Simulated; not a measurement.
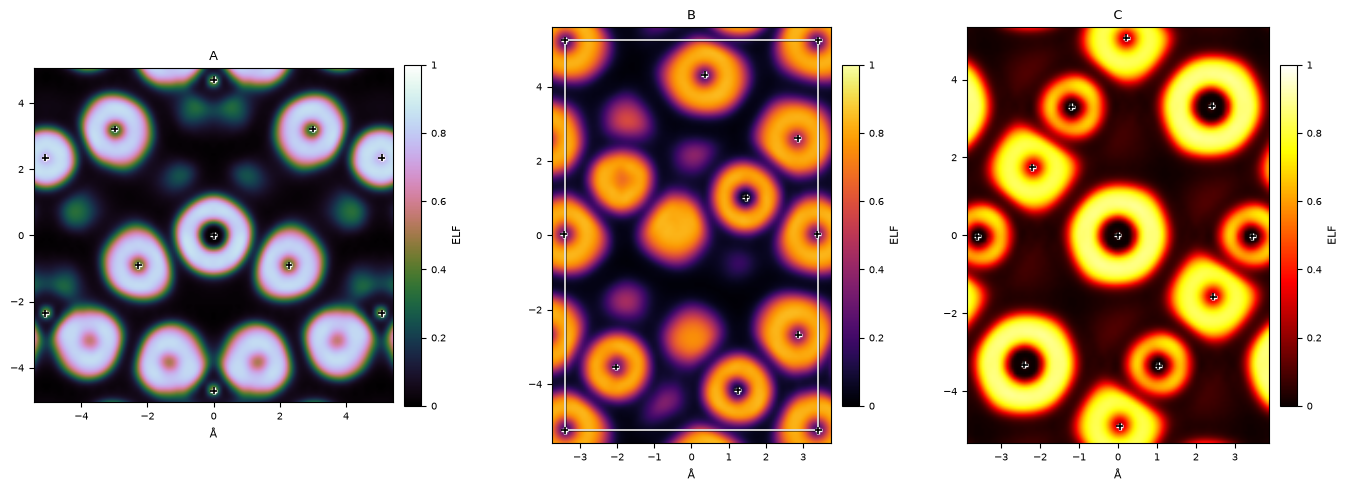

The electron localisation function of 3 systems, each on a plane through atoms (crosses mark nuclei in the plane).

Method: DFT PBE, scalar-relativistic, plane waves, PAW.

System 1: LaHf5Si6O24 (cell with a defect), the (110) plane of the calculation cell. Spin-polarised.

```yaml
crystal:
  lattice:
    - [6.64491, 0.00000, 0.00000]
    - [0.00000, -6.64491, 0.00000]
    - [-3.32245, 3.32245, -9.02242]
  atoms:
    - { symbol: La, position: [0.00000, 0.00000, 0.00000] }
    - { symbol: Hf, position: [0.33406, 0.33406, 0.66811] }
    - { symbol: Hf, position: [0.66594, 0.66594, 0.33189] }
    - { symbol: Hf, position: [0.25000, 0.75000, 0.50000] }
    - { symbol: Hf, position: [0.58678, 0.08678, 0.17356] }
    - { symbol: Hf, position: [0.91322, 0.41322, 0.82644] }
    - { symbol: Si, position: [0.75000, 0.25000, 0.50000] }
    - { symbol: Si, position: [0.08543, 0.58543, 0.17085] }
    - { symbol: Si, position: [0.41457, 0.91457, 0.82915] }
    - { symbol: Si, position: [0.17113, 0.17113, 0.34225] }
    - { symbol: Si, position: [0.50000, 0.50000, 0.00000] }
    - { symbol: Si, position: [0.82887, 0.82887, 0.65775] }
    - { symbol: O, position: [0.88387, 0.07743, 0.76774] }
    - { symbol: O, position: [0.22971, 0.41574, 0.45942] }
    - { symbol: O, position: [0.56081, 0.74445, 0.12162] }
    - { symbol: O, position: [0.99555, 0.30910, 0.61819] }
    - { symbol: O, position: [0.32818, 0.64403, 0.28806] }
    - { symbol: O, position: [0.64789, 0.97928, 0.95856] }
    - { symbol: O, position: [0.62264, 0.30910, 0.61819] }
    - { symbol: O, position: [0.95988, 0.64403, 0.28806] }
    - { symbol: O, position: [0.31067, 0.97928, 0.95856] }
    - { symbol: O, position: [0.22971, 0.04368, 0.45942] }
    - { symbol: O, position: [0.56081, 0.37717, 0.12162] }
    - { symbol: O, position: [0.88387, 0.69031, 0.76774] }
    - { symbol: O, position: [0.58426, 0.77029, 0.54058] }
    - { symbol: O, position: [0.92257, 0.11613, 0.23226] }
    - { symbol: O, position: [0.25555, 0.43919, 0.87838] }
    - { symbol: O, position: [0.69090, 0.00445, 0.38181] }
    - { symbol: O, position: [0.02072, 0.35211, 0.04144] }
    - { symbol: O, position: [0.35597, 0.67182, 0.71194] }
    - { symbol: O, position: [0.69090, 0.37736, 0.38181] }
    - { symbol: O, position: [0.02072, 0.68933, 0.04144] }
    - { symbol: O, position: [0.35597, 0.04012, 0.71194] }
    - { symbol: O, position: [0.30969, 0.11613, 0.23226] }
    - { symbol: O, position: [0.62283, 0.43919, 0.87838] }
    - { symbol: O, position: [0.95632, 0.77029, 0.54058] }
```

System 2: Zr8O17 (cell charge −2, with a compensating background) (cell with a defect), the (011) plane of the calculation cell. 

```cif
data_structure
_symmetry_space_group_name_H-M 'P 1'
_symmetry_Int_Tables_number 1
_cell_length_a 6.8169
_cell_length_b 7.3764
_cell_length_c 7.3764
_cell_angle_alpha 90.577
_cell_angle_beta 116.248
_cell_angle_gamma 116.248
_cell_volume 288.46
loop_
_atom_site_label
_atom_site_type_symbol
_atom_site_fract_x
_atom_site_fract_y
_atom_site_fract_z
_atom_site_occupancy
Zr1 Zr 0.20733 0.46231 0.50581 1
Zr2 Zr 0.24964 0.97006 0.02193 1
Zr3 Zr 0.73795 0.51833 0.94366 1
Zr4 Zr 0.74517 0.02962 0.47914 1
Zr5 Zr 0.29420 0.02582 0.56882 1
Zr6 Zr 0.28084 0.50208 0.00517 1
Zr7 Zr 0.80670 0.06472 0.03040 1
Zr8 Zr 0.76786 0.56641 0.48943 1
O1 O 0.12857 0.70337 0.49887 1
O2 O 0.18989 0.21192 0.07134 1
O3 O 0.65783 0.02804 0.71475 1
O4 O 0.64333 0.54360 0.17098 1
O5 O 0.97711 0.39968 0.11344 1
O6 O 0.97837 0.89589 0.63546 1
O7 O 0.53794 0.37451 0.62246 1
O8 O 0.54774 0.89138 0.13329 1
O9 O 0.48149 0.14916 0.89848 1
O10 O 0.47652 0.63662 0.39520 1
O11 O 0.04133 0.12677 0.37196 1
O12 O 0.03927 0.63466 0.85966 1
O13 O 0.09717 0.29297 0.71797 1
O14 O 0.37428 0.99183 0.33555 1
O15 O 0.91366 0.83705 0.02573 1
O16 O 0.79556 0.31447 0.40054 1
O17 O 0.45669 0.62237 0.81332 1
```

System 3: BaTiO3, the (011) plane of the calculation cell. Space group Amm2; a structure from a database of computed crystals, not necessarily the ambient phase; computed without spin polarisation.

```
CELL_PARAMETERS angstrom
3.97250 0.00000 -5.83077
-3.97250 0.00000 -5.83077
0.00000 8.67133 -2.91539
ATOMIC_POSITIONS crystal
Ba 0.32920 0.32920 0.66667
Ba 0.16253 0.16253 0.33333
Ba 0.99586 0.99586 0.00000
Ba 0.82920 0.82920 0.66667
Ba 0.66253 0.66253 0.33333
Ba 0.49586 0.49586 0.00000
Ti 0.82110 0.32110 0.66667
Ti 0.65444 0.15444 0.33333
Ti 0.48777 0.98777 0.00000
Ti 0.32110 0.82110 0.66667
Ti 0.15444 0.65444 0.33333
Ti 0.98777 0.48777 0.00000
O 0.67729 0.17729 0.82774
O 0.51062 0.01062 0.49441
O 0.34395 0.84395 0.16107
O 0.17729 0.67729 0.82774
O 0.01062 0.51062 0.49441
O 0.84395 0.34395 0.16107
O 0.75782 0.25782 0.50559
O 0.59116 0.09116 0.17226
O 0.42449 0.92449 0.83893
O 0.25782 0.75782 0.50559
O 0.09116 0.59116 0.17226
O 0.92449 0.42449 0.83893
O 0.59131 0.59131 0.66667
O 0.42464 0.42464 0.33333
O 0.25797 0.25797 0.00000
O 0.09131 0.09131 0.66667
O 0.92464 0.92464 0.33333
O 0.75797 0.75797 0.00000
```

Question: Which map belongs to which system?

Answer: Panel A is system 1, LaHf5Si6O24: the plane holds La, Hf, Si and O. Panel B is system 2, Zr8O17: the plane holds Zr and O. Zr–O (2.13 Å): the ELF peaks at about 0.85 in the valence shell of O, 0.6 Å from its nucleus, and drops to about 0.20 between the two atoms (no shared electron pair shows on this line). Panel C is system 3, BaTiO3: the plane holds Ba, Ti and O. Ti–O (1.85 Å): the ELF peaks at about 0.80 in the valence shell of O, 0.6 Å from its nucleus, and is about 0.25 at the midpoint: no shared electron pair shows on this line.

Wall time of the runs: PBE single point (30 atoms), 9.7 s on 8 threads of Arm Neoverse V1; PBE relaxation (2 runs, 25 to 36 atoms), 51 to 66 s each on 8 threads of Arm Neoverse V2. Launch command: `dft run input.yaml --threads 8 --pin off --max-ram 16384MiB --backend cpu --events-out ev --progress --plain --runs-dir out`. This isn't a like-for-like benchmark. The hosts were shared, so the times are rough. The program was a development build.
